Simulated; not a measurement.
Run report: LiMoO2, band-structure calculation

The run: band-structure calculation of LiMoO2 (R-3m, 4 atoms in the cell). Method and program: DFT, r2SCAN, all-electron PAW with datasets made for the crystal, scalar-relativistic, no spin polarisation.

The structure derives from a Materials Project entry. It belongs to a series of runs on one base structure; here: datasets made for the crystal in place of LAPW. Figures and captions count atoms from 1; the log counts them from 0 in places.

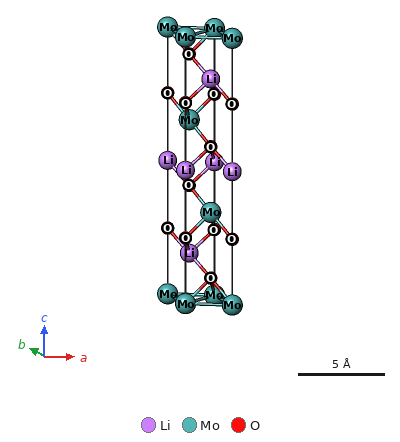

*The structure (ball-and-stick view of the cell 3 times as large as that of the calculation, set on its symmetry axes, seen slightly off an axis).*

Near neighbours in the crystal (not all of them lie inside the picture): Li has 6 O at 2.05 Å; Mo has 6 Mo at 2.77 Å and 6 O at 2.12 Å; O has 3 Li at 2.05 Å and 3 Mo at 2.12 Å.

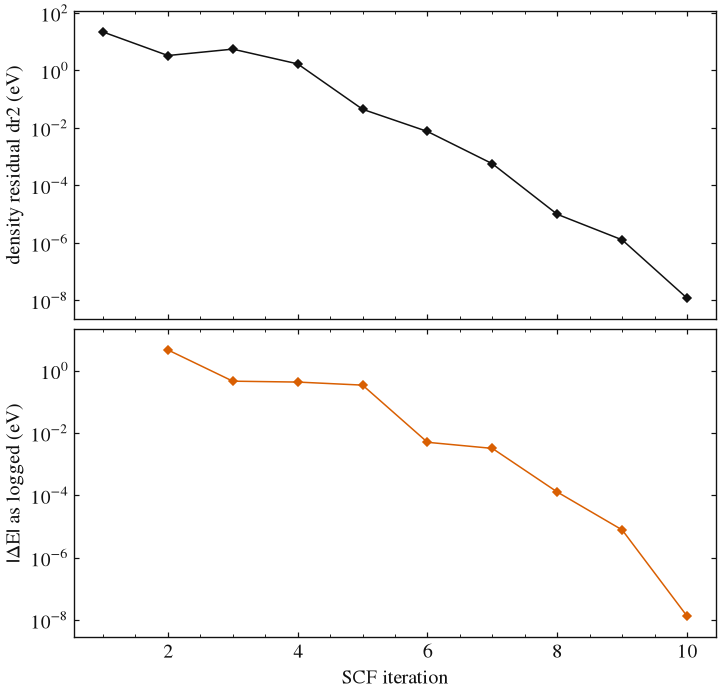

*Convergence of the self-consistent field: density residual dr2 and size of the energy change against the SCF iteration.*

The residual falls almost steadily, with no more than small rises.

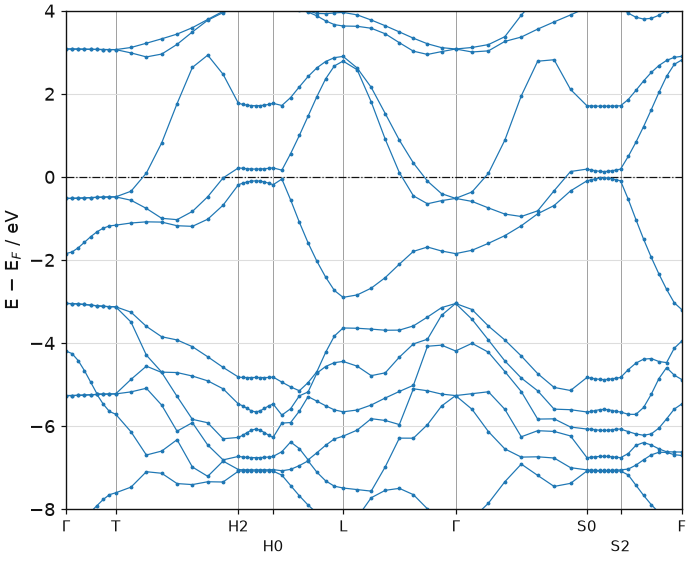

*Band structure along Γ–T–H2–H0–L–Γ–S0–S2–F, with energies from the Fermi level.*

Bands cross the Fermi level: a metal at this level of theory.

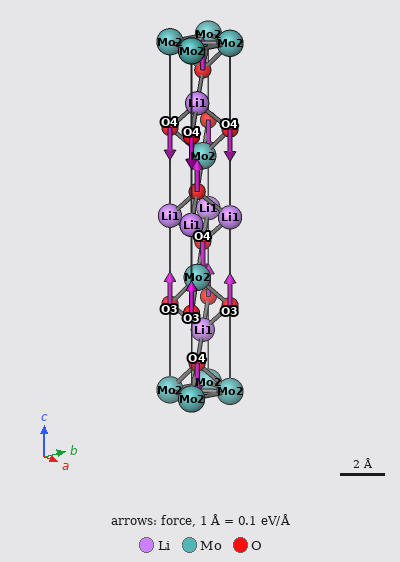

*Forces on the atoms as pink arrows (ball-and-stick view of the cell 3 times as large as that of the calculation, set on its symmetry axes, seen slightly off an axis; atoms are numbered from 1 in the order of the input).*

The largest act on O3, O4 (0.15 eV/Å). The geometry is not a stationary point of this energy.

The input that produced these results follows, with the program's output.

## Input file
```yaml
crystal:
  lattice:
    - [1.3846350788, 0.7994194355, 5.349834149]
    - [-1.3846350788, 0.7994194355, 5.349834149]
    - [0.0, -1.598838871, 5.349834149]
  atoms:
    - { symbol: Li, position: [0.5, 0.5, 0.5] }
    - { symbol: Mo, position: [0.0, 0.0, 0.0] }
    - { symbol: O, position: [0.24639321, 0.24639321, 0.24639321] }
    - { symbol: O, position: [0.75360679, 0.75360679, 0.75360679] }
kpoints:
  mp_grid: { grid: [15, 15, 15] }
  band_path:
    path:
      - [0.0, 0.0, 0.0]
      - [0.5, 0.5, 0.5]
      - [0.8184473507, 0.1815526493, 0.5]
      - [0.5, -0.1815526493, 0.1815526493]
      - [0.5, 0.0, 0.0]
      - [0.0, 0.0, 0.0]
      - [0.3407763247, -0.3407763247, 0.0]
      - [0.6592236753, 0.0, 0.3407763247]
      - [0.5, 0.0, 0.5]
    npoints: 8
scf:
  occupations: { method: fermi_dirac, width: 0.05 }
hamiltonian:
  xc: r2scan
  pseudopotentials: { kind: all_electron, datasets: crystal }
output:
  forces: true
  stress: true
  eigenvalues: true
  efg: { contact_densities: true }
```

Run as:
```bash
dft run input.yaml --threads 1 --pin off --max-ram 4096MiB --backend cpu --events-out ev --progress --plain --runs-dir out
```

## The program's output
```
basis.fft_grid_basis auto: the FFT boxes are laid along the combinations [[1, 0, -1], [0, 1, -1], [0, 0, 1]] of the cell's own vectors, 2.769, 2.769 and 5.584 Å long. The dense box has 25×25×50 points. Along the cell's own vectors, as sized, it would have 50×50×50, 4.00 times as many. Of the 12 symmetry operations that the crystal satisfies within crystal.symmetry.tolerance (time reversal apart; of a slab, those that keep its plane) the dense box along the cell's own vectors carries 12, and the one as laid loses 8 of those. basis.fft_grid_basis: typed keeps the cell's own vectors: state it where this run's energies or levels are differenced outside the engine with another run's, or held beside a run that keeps those vectors.
hamiltonian.pseudopotentials.datasets: crystal makes datasets for this crystal and solves the spheres of its atoms anew in each pass: cutoff 420.0 eV, the density's 2940.0 eV; recipe 85c790426cf7.33.16, for an error of 0.50 meV an atom under PBE, 2.0 meV for the cell; an energy difference from a run of another recipe may be off by several times the error for the cell, under r2SCAN by more, where some 0.1 meV an atom stays at smaller errors; Li in spheres of 1.064 Å, 3 of its electrons in bands; O in spheres of 0.979 Å, 6 of its electrons in bands; Mo in spheres of 1.138 Å, 14 of its electrons in bands
band count auto-derived: 21 (N_el = 29.0; filled up to band 15; 19 by the electrons, moments and atoms)
Mo: output.efg is read without spin–orbit coupling, which moves field gradients at and beside such atoms by some per cent and up to a factor of two; PAW files take it under magnetization.noncollinear and magnetization.spin_orbit
Engine: dft, aarch64-unknown-linux-gnu
Pseudopotentials: kind: all_electron
Pseudopotential: Li, paw, valence charge 3, recommended cutoff 420 eV (normal), crystal/all_electron/r2scan/scalar/gaussian/Li, Koelling and Harmon's equation, gaussian nucleus
Pseudopotential: Mo, paw, valence charge 14, recommended cutoff 420 eV (normal), crystal/all_electron/r2scan/scalar/gaussian/Mo, Koelling and Harmon's equation, gaussian nucleus
Pseudopotential: O, paw, valence charge 6, recommended cutoff 420 eV (normal), crystal/all_electron/r2scan/scalar/gaussian/O, Koelling and Harmon's equation, gaussian nucleus
Functional definition: r2SCAN
  parameter k0 = 0.174
  parameter k1 = 0.065
  parameter a1 = 4.9479
  exchange = r2scan_x(k0 = k0, k1 = k1, a1 = a1)
  correlation = r2scan_c
Crystal: 4 atoms, lattice volume = 35.531 Å³
Basis set: ecut = 420 eV, 707 PW (Γ), FFT grids on a1−a3, a2−a3, a3, exchange–correlation on 75×75×150 points (27 copies of the dense FFT grid, shifted against one another)
Bands: 21, of which v1, the nominal top of the filled ones, is band 15 counted from 1 (14 counted from 0)
Symmetry: 12 space group operations
Space group: R-3m (ITA 166), of the structure as read, at distance tolerance 3.3e-5 Å
k-points: 344 of 3375
Non-local potential: Li, projectors of the file, l = 0: 2, l = 1: 1
Non-local potential: Mo, projectors of the file, l = 0: 2, l = 1: 2, l = 2: 1
Non-local potential: O, projectors of the file, l = 0: 1, l = 1: 2
PAW form: soft (Blöchl's): semilocal exchange-correlation on the pseudo side does not see the compensation charge
PAW one-centre angular grid: Li, 302 points (default); XC on its mesh's 2035 points in the sphere
PAW one-centre angular grid: Mo, 590 points (default); XC on its mesh's 1821 points in the sphere
PAW one-centre angular grid: O, 302 points (default); XC on its mesh's 1937 points in the sphere
Initial density: superposition of atomic densities (neutral atoms: chi_scale 0, normalization atom)
Initial wavefunctions: pseudopotential atomic-orbital guess
Functional: x = r2scan, c = r2scan; τ floored in thin density (d = 2e-4 eV/Å³)
iter 1 solved again at ethr=7.82e-2 eV; its pass at ethr=1.00e-1 eV (dr2=2.27e1 eV) is discarded
SCF iter   1: F=—  HF=-114506.280261 eV  |F-HF|=—  |Δ(HF+E_count)|=         —  Δρ=2.18e-1  dr2=2.18e1  dr2_τ=8.83e-1  ethr=7.82e-2  ⟨swp⟩=2.0  Hψ=37562  notcnv=0
preconditioner: auto → none  [metal: Δε(μ)=0.009 eV  Ē_g=16.511 eV  σ=0.050 eV  W_gap=0.04  n_scr=4 (ndim 8)  ℏωp=27.2 eV  f_vac=0.000  D(μ)=0.72/eV (n_scr^D=2)  sad-step TF]
SCF iter   2: F=—  HF=-114501.698542 eV  |F-HF|=—  |Δ(HF+E_count)|=    4.58e0  Δρ=7.18e-2  dr2=3.30e0  dr2_τ=2.24e-1  ethr=7.51e-2  ⟨swp⟩=2.2  Hψ=14510  notcnv=0  defer=8
SCF iter   3: F=—  HF=-114502.153754 eV  |F-HF|=—  |Δ(HF+E_count)|=   4.55e-1  Δρ=1.05e-1  dr2=5.51e0  dr2_τ=3.66e-1  ethr=1.14e-2  ⟨swp⟩=4.1  Hψ=19627  notcnv=0  defer=7  recentre
SCF iter   4: F=—  HF=-114501.727754 eV  |F-HF|=—  |Δ(HF+E_count)|=   4.26e-1  Δρ=4.70e-2  dr2=1.69e0  dr2_τ=7.44e-2  ethr=1.14e-2  ⟨swp⟩=3.7  Hψ=18635  notcnv=0  defer=32
iter 5 solved again at ethr=1.64e-4 eV; its pass at ethr=5.82e-3 eV (dr2=4.76e-2 eV) is discarded
SCF iter   5: F=—  HF=-114501.387854 eV  |F-HF|=—  |Δ(HF+E_count)|=   3.40e-1  Δρ=9.19e-3  dr2=4.46e-2  dr2_τ=3.73e-3  ethr=1.64e-4  ⟨swp⟩=3.1  Hψ=34527  notcnv=0  defer=69
SCF iter   6: F=—  HF=-114501.382865 eV  |F-HF|=—  |Δ(HF+E_count)|=   4.99e-3  Δρ=4.01e-3  dr2=7.53e-3  dr2_τ=5.36e-4  ethr=1.54e-4  ⟨swp⟩=3.4  Hψ=16759  notcnv=0  defer=5
SCF iter   7: F=—  HF=-114501.386042 eV  |F-HF|=—  |Δ(HF+E_count)|=   3.18e-3  Δρ=1.26e-3  dr2=5.68e-4  dr2_τ=1.46e-4  ethr=2.60e-5  ⟨swp⟩=2.0  Hψ=12431  notcnv=0  defer=4
SCF iter   8: F=—  HF=-114501.386169 eV  |F-HF|=—  |Δ(HF+E_count)|=   1.27e-4  Δρ=3.20e-4  dr2=9.91e-6  dr2_τ=9.48e-7  ethr=1.96e-6  ⟨swp⟩=2.7  Hψ=16541  notcnv=0  defer=1
SCF iter   9: F=—  HF=-114501.386177 eV  |F-HF|=—  |Δ(HF+E_count)|=   7.73e-6  Δρ=5.58e-5  dr2=1.28e-6  dr2_τ=2.95e-7  ethr=3.42e-8  ⟨swp⟩=3.0  Hψ=14072  notcnv=0
SCF iter  10: F=-114501.386177 eV  HF=-114501.386177 eV  |F-HF|=8.44e-9  |Δ(HF+E_count)|=   1.33e-8  Δρ=6.49e-6  dr2=1.20e-8  dr2_τ=2.19e-8  ethr=4.42e-9  ⟨swp⟩=2.6  Hψ=12548  notcnv=0
32 of the run's printed levels, from -31.45 eV on, may lie off, as they stand: their residual norms reach 0.0015 eV (residual_norms_ev in the JSON report holds each one's)
SCF 1 converged in 10 iterations: F = -114501.386177 eV  dr2 = 1.20e-8
  Residual-converged pass: ⟨swp⟩=4.0  Hψ=19458  notcnv=0  max |occ|·‖R‖ = 6.6e-6 eV (tolerance 6.7e-6 eV)  dr2=1.00e-8  dr2_τ=2.22e-8  dr2_onsite=5.76e-8  max |Δocc| = 6.3e-9
  greatest PAW one-centre occupation: 0.991 electrons in one spin orbital (limit 2), on the Mo atom at site 1 (counted from 0), in its partial waves of l = 0
NSCF: frozen V_eff on 65 k-points
SCF converged after 10 iterations
Free energy (F): -114501.386177 eV
Harris-Foulkes:  -114501.386177 eV  (|F-HF|=8.44e-9)
Internal energy: -114501.378581 eV  (E = F + TS)
E sigma→0 (E₀):  -114501.382379 eV
Entropy (-TS):   -0.007596 eV (-1.899 meV/atom)
Past the cutoff: the bands carry plane waves up to 2.50 times it, of which those up to 1.5 times it add -0.000619 eV an atom, each by itself; the spheres take 0.000172 eV an atom off the energy for waves past 2.50 times it
Past the cutoffs: a stress includes 0.0094 GPa for waves and charges beyond them, in addition to the slope of what the spheres take
In the spheres:  the bands' charges fall short by 6.1e-8 e at most (sound up to 1e-3)
Fermi energy:    15.075133 eV
--- Per-component energies (eV) ---
  E_band       = -163.206495
  E_kinetic    = 698.642380
  E_local      = -1301.345999  (includes V_loc(G=0)·N_el)
  E_nonlocal   = -178.649104
  E_hartree    = 672.273990
  E_xc         = -282.521377
  E_vxc        = -413.932335  (∫ρ·V_xc dr)
  E_paw        = -115060.504320  (= ΣΔE_a)
  E_vpaw       = -3560.054362  (= ΣTr[D̂ρ^β])
  E_vtau       = 28.794074  (kinetic-family band-sum trace: ∫τ·v_τ [+ j·A + Jᵃ·Aᵃ] dr)
  E_ewald      = -2268.061749
  E_smearing   = -0.007596  (= −TS)
  E_closure    = 3218.787598  (closes the sum)
  Σ components = -114501.386177   (vs F -114501.386177, Δ=0.00e0)
  The terms above E_closure are by the made datasets' own strengths, without shells solved beside the bands.
--- Forces (eV/Å), atoms counted from 1 ---
  atom   1  Li     0.00000000     0.00000000     0.00000000
  atom   2  Mo    -0.00000000     0.00000000     0.00000000
  atom   3  O      0.00000000     0.00000000     0.15366636
  atom   4  O      0.00000000    -0.00000000    -0.15366636
  max |Σ_I F_I| component: 1.36e-31 eV/Å
--- Stress (GPa, compression-positive) ---
       -0.261980       0.000000       0.000000
        0.000000      -0.261980      -0.000000
        0.000000      -0.000000      -1.203136
  P = ⅓ Tr σ = -0.5757 GPa (-5.757 kbar)
--- PAW observables at the nuclei: V_zz in 10²¹ V/m², potentials from the cell's mean, atoms counted from 1 ---
  atom   1  Li V_zz =    -0.013747   η = 0.0000   by run symmetry: allowed
            electrostatic potential = -177.285878 V   contact ρ = 94.091587 e/Å³
  atom   2  Mo V_zz =    -3.923083   η = 0.0000   by run symmetry: allowed
            electrostatic potential = -6353.788399 V   contact ρ = 594366.009433 e/Å³
  atom   3  O  V_zz =    +0.706518   η = 0.0000   by run symmetry: allowed
            electrostatic potential = -628.487091 V   contact ρ = 2152.098603 e/Å³
  atom   4  O  V_zz =    +0.706518   η = 0.0000   by run symmetry: allowed
            electrostatic potential = -628.487091 V   contact ρ = 2152.098603 e/Å³
--- Band table (eV; the first three rows and the last of 344) ---
  k-point 0: bands = ["-49.0021", "-31.4735", "-22.4587", "-21.6593", "-21.6593", "-6.4375", "-5.3092", "6.6919", "9.8073", "9.8073", "10.8811", "12.0246", "12.0246", "13.2250", "14.5547", "14.5547", "18.1518", "18.1518", "20.0056"]
  k-point 1: bands = ["-48.9930", "-31.4716", "-22.4449", "-21.7241", "-21.6730", "-6.3778", "-5.3155", "6.8104", "9.5267", "9.8479", "11.0342", "11.7022", "11.9122", "13.2956", "14.4941", "14.6840", "18.0821", "18.1891", "20.2329"]
  k-point 2: bands = ["-48.9671", "-31.4664", "-22.4059", "-21.9045", "-21.7113", "-6.2112", "-5.3314", "7.1259", "9.0510", "9.9339", "10.8817", "11.1600", "11.6659", "13.3867", "14.4287", "15.0219", "18.0214", "18.2932", "20.8325"]
  k-point 343: bands = ["-48.9930", "-31.4720", "-22.4444", "-21.7241", "-21.6730", "-6.2024", "-5.5279", "7.5920", "8.9568", "9.8945", "10.1824", "11.5950", "11.8287", "13.9526", "14.5310", "14.7082", "18.0557", "18.1916", "20.7753"]
```

## Key numbers

| quantity | value |
| --- | --- |
| outcome | converged |
| space group (tolerance 0.01 Å) | R-3m (166) |
| electrons in bands | 29 |
| free energy | −114501.3862 eV |
| Fermi energy | 15.075 eV |
| pressure | −0.58 GPa |
| field gradient V_zz (10²¹ V/m²) | Li −0.0137, Mo −3.92, O 0.71, O 0.71 |
| electronic character | metal |
| largest force (length of the vector) | 0.154 eV/Å |
| hardware | 1 thread of Arm Neoverse V2, 24 GiB of memory available, shared host |
| wall time | 2.3 min |
| peak memory | 1.9 GiB |

## Remarks

The program warns: the field gradients leave out spin–orbit coupling; some printed levels are not accurate. The cell holds an odd number of electrons but the run has no spin polarisation.
